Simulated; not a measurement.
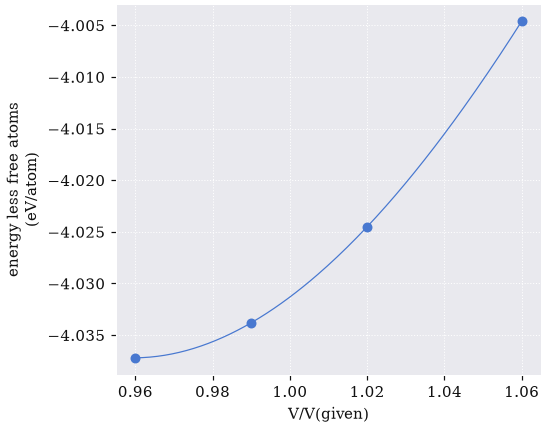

The figure shows the energy less free atoms against V/V(given).

Computed with an electronic-structure code: periodic Kohn-Sham DFT of a crystal at fixed atoms, scaled to the stated factor times the given cell; pressure positive in compression, energy less spherical unpolarised free atoms. Level: PBEsol.

Q: For which of these solids was it computed?
A. Na₂S, Fm-3m (No. 225), 23.2 Å³/atom
B. SrGaSiH, P3m1 (No. 156), 19.0 Å³/atom
C. TiTe₂, P-3m1 (No. 164), 26.8 Å³/atom
D. LaC₂, I4/mmm (No. 139), 17.0 Å³/atom

A: B, SrGaSiH: energy less free atoms from −4.0372 eV/atom to −4.0046 eV/atom. The others give: LaC₂, energy less free atoms from −8.3262 eV/atom to −8.3074 eV/atom, V0 16.8 Å³/atom, B0 126 GPa; Na₂S, energy less free atoms from −3.4494 eV/atom to −3.4440 eV/atom, V0 22.91 Å³/atom, B0 29.1 GPa; TiTe₂, energy less free atoms from −5.4655 eV/atom to −5.4201 eV/atom, V0 25.83 Å³/atom, B0 69.2 GPa.

For LaC₂, limits of the calculation: no spin-orbit coupling on heavy atoms; the atomic fractions, and in a volume scan the shape, are frozen while scaling, which makes layered, chain and framework solids too stiff.

For SrGaSiH, limits of the calculation: small gap, it may come from the mesh; the volumes run don't bracket the minimum of the energy, so any equilibrium value is extrapolated; the atomic fractions, and in a volume scan the shape, are frozen while scaling, which makes layered, chain and framework solids too stiff.

For TiTe₂, limits of the calculation: no spin-orbit coupling on heavy atoms; the atomic fractions, and in a volume scan the shape, are frozen while scaling, which makes layered, chain and framework solids too stiff.

Run times: 23 timed runs behind this (inputs of 3 to 4 atoms) needed 4.1 s to 3.9 min of wall time each (median 41 s), on one thread of AMD EPYC 7R43 (Zen 3) or Intel Xeon 6975P-C (Granite Rapids). Launch command: `dft run input.yaml --threads 1 --pin off --max-ram 4096MiB --backend cpu --events-out ev --progress --plain --runs-dir out`. The hosts were shared, so the times are rough. The program was a development build.
